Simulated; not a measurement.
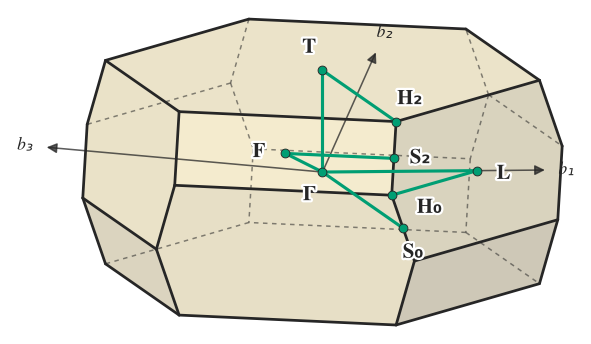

For AgAsSe₂, a calculation's input that goes back to an entry of the Crystallography Open Database (an earlier step may have relaxed or displaced it): the figure shows the first Brillouin zone with its special points and a band path. Symmetry computed with spglib at a tolerance of 0.002 Å; standard conventional cell.

Labels and path follow the convention of Hinuma et al. (2017), as computed by seekpath; the arrows show the directions of the reciprocal primitive vectors b₁, b₂, b₃.

Q: What lattice type do the shape and the labels point to?

A: A rhombohedral lattice (hR; extended symbol hR1). The zone is a truncated octahedron in its combinatorial type: 14 faces (6 with 4 edges, 8 with 6 edges), 36 edges, 24 vertices.

Q: In which order does the conventional band path visit the special points?

A: Γ–T–H₂ | H₀–L–Γ–S₀ | S₂–F–Γ

The HSE06 single point behind this (4 atoms in its input) needed 34 s of wall time on 4 threads (processor not recorded). The program was a development build.
